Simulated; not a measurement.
# Fermi surface of AlIr (space group Pm-3m, No. 221)

```cif
data_structure
_symmetry_space_group_name_H-M 'P 1'
_symmetry_Int_Tables_number 1
_cell_length_a 2.9946
_cell_length_b 2.9946
_cell_length_c 2.9946
_cell_angle_alpha 90.000
_cell_angle_beta 90.000
_cell_angle_gamma 90.000
_cell_volume 26.85
loop_
_atom_site_label
_atom_site_type_symbol
_atom_site_fract_x
_atom_site_fract_y
_atom_site_fract_z
_atom_site_occupancy
Al1 Al 0.00000 0.00000 0.00000 1
Ir1 Ir 0.50000 0.50000 0.50000 1
```

All numbers here come from DFT PBE, scalar-relativistic, plane waves, PAW; levels and slopes on a dense k mesh at the converged density. No spin polarisation. Mesh 34×34×34, interpolated with the band slopes. The geometry was not relaxed (residual pressure 5 GPa). The cell comes from a database of computed structures, not from a measurement.

Part 1: The sheets

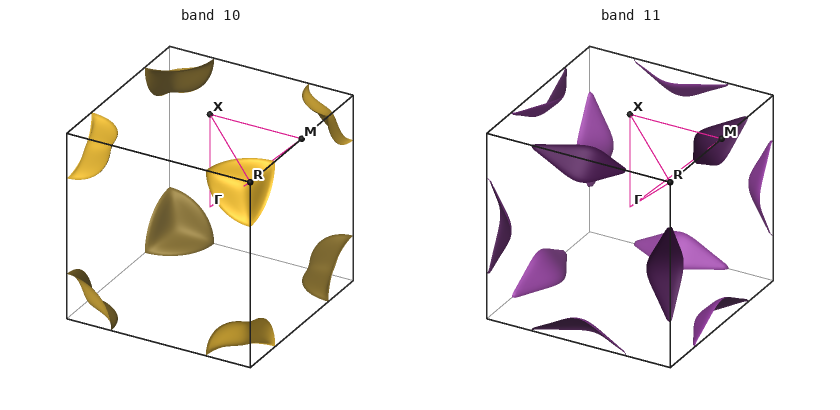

Fermi surface of this crystal. Each panel holds one band. The brighter face of a sheet looks towards empty states.

**Describe the Fermi surface sheet by sheet.**

Two bands cross the Fermi level; this is a three-dimensional metal.

Band 10: one hole pocket centred at R (3.1 % of the zone).
Band 11: three electron pockets centred at M (each 1.0 % of the zone).
A pocket cut by a face of the zone is counted once with the part on the opposite face.

**How large are the density of states and the plasma frequency?**

The density of states at the Fermi level is 0.38 states/eV per primitive cell. The intraband plasma frequency is 4.0 eV in all directions.

Part 2: Cuts and bands

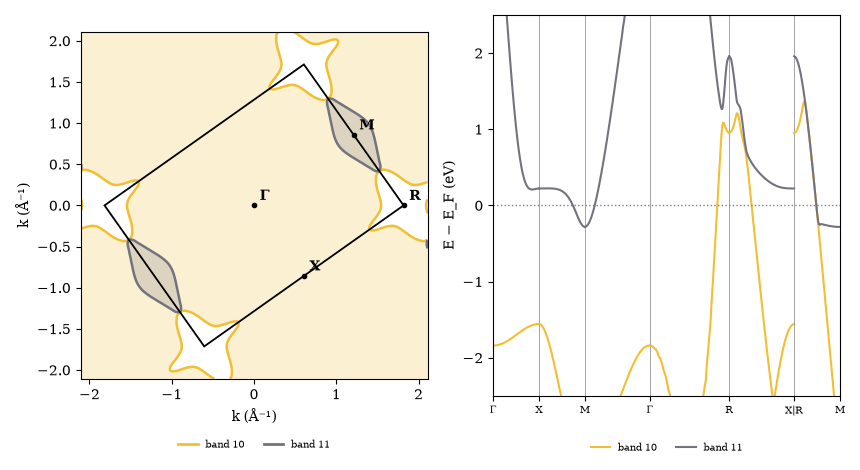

This crystal: cut through the Fermi surface in the plane through Γ, R and M, filled states shaded, and the bands that cross the Fermi level.

**For each band, read its level at the labelled points (eV from the Fermi level).**

```
   band      Γ      R      M      X
band 10  −1.84  +0.95  below  −1.56
band 11  above  +1.96  −0.28  +0.22
```

Negative values are filled states; "above" and "below" lie outside the plotted window.

Part 3: Weight on the atoms

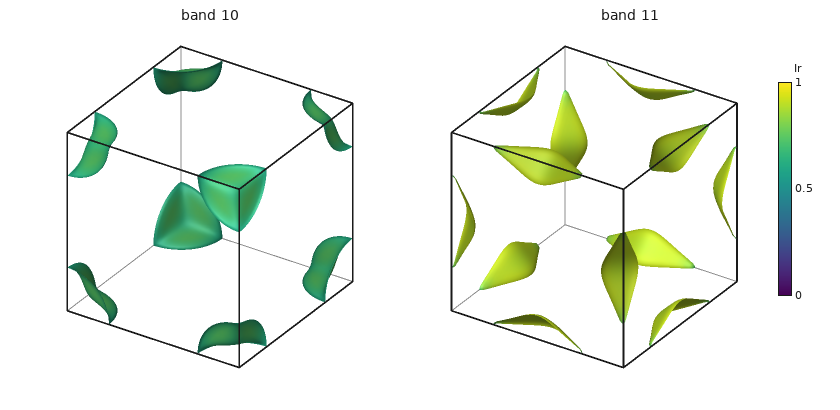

Fermi surface of this crystal, coloured by the weight of the states on Ir (Voronoi cells).

**On which elements do the states at the Fermi level lie?**

Band 10: Ir (68 %) and Al (32 %). Band 11: Ir (90 %) and Al (10 %).

Part 4: Speeds

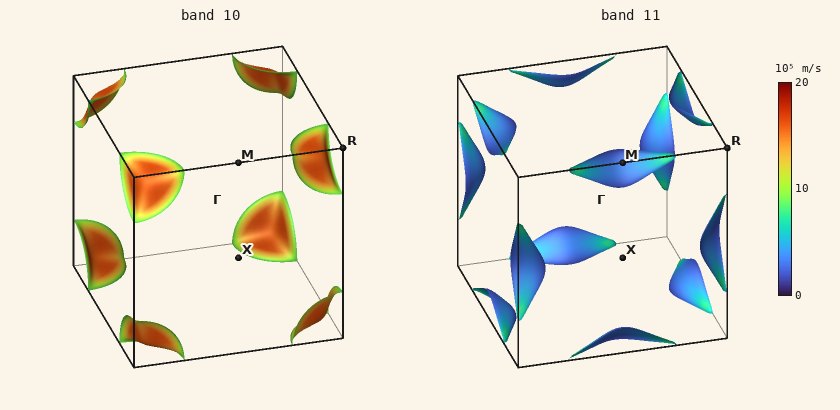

Fermi surface of this crystal, coloured by the Fermi speed.

**Give the range and mean of the Fermi speed for each band.**

Band 10: 8.7 to 16 × 10⁵ m/s over most of the sheet, 13 × 10⁵ m/s on average over states. Band 11: 2.2 to 7.2 × 10⁵ m/s over most of the sheet, 3.6 × 10⁵ m/s on average over states.

**Which of these bands adds most to the density of states at the Fermi level?**

Band 11, with 0.31 of 0.38 states/eV per cell.

Part 5: Nesting

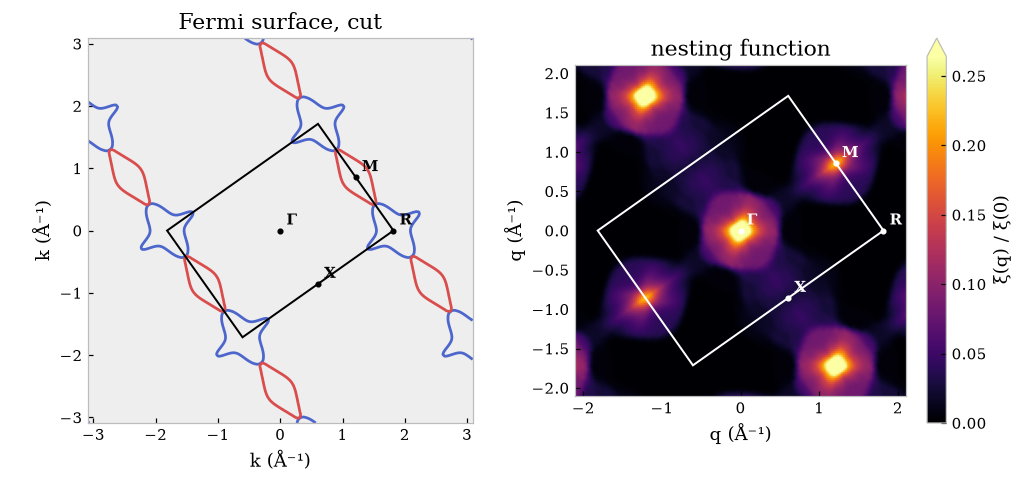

This crystal: a cut of the Fermi surface and the nesting function ξ(q) = Σ δ(ε_k) δ(ε_k+q) over all sheets (each δ a Gaussian as wide as the level changes between mesh points, at least 0.03 eV; heights depend on it), both in the plane through Γ, R and M.

**Where does the nesting function have its highest maximum apart from q = 0?**

The highest maximum lies at M, at q = (0.00, −0.50, −0.50) in units of the primitive reciprocal vectors. It reaches 0.24 of the value at q = 0, against a mean of 0.03. A peak of ξ alone doesn't prove an instability there.

Part 6: Quantum oscillations

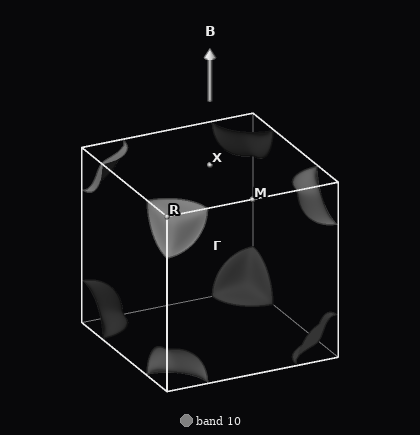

A band of this crystal with a closed pocket at the Fermi level (other bands may have more); the arrow B points along ⟨100⟩. One band is drawn. The brighter face of a sheet looks towards empty states. Conventional cell: a = 2.99 Å, b = 2.99 Å, c = 2.99 Å, α = 90.00°, β = 90.00°, γ = 90.00°.

**Estimate the largest cross-section normal to ⟨100⟩, and the quantum-oscillation frequency for a field along ⟨100⟩, of the pocket of band 10 at R.**

The hole pocket of band 10 at R: about 0.73 Å⁻², so F = ħA/2πe ≈ 7.7 kT; it holds 0.062 holes per cell.

Spin-orbit coupling is left out; with Ir it can split, shift or remove sheets. Necks and pockets thinner than about two mesh steps aren't resolved, so separate pockets may in truth be joined.

The run (self-consistency and the dense mesh) took 24 s on 1 thread of Arm Neoverse V1, on a shared host, peak memory 0.47 GiB.
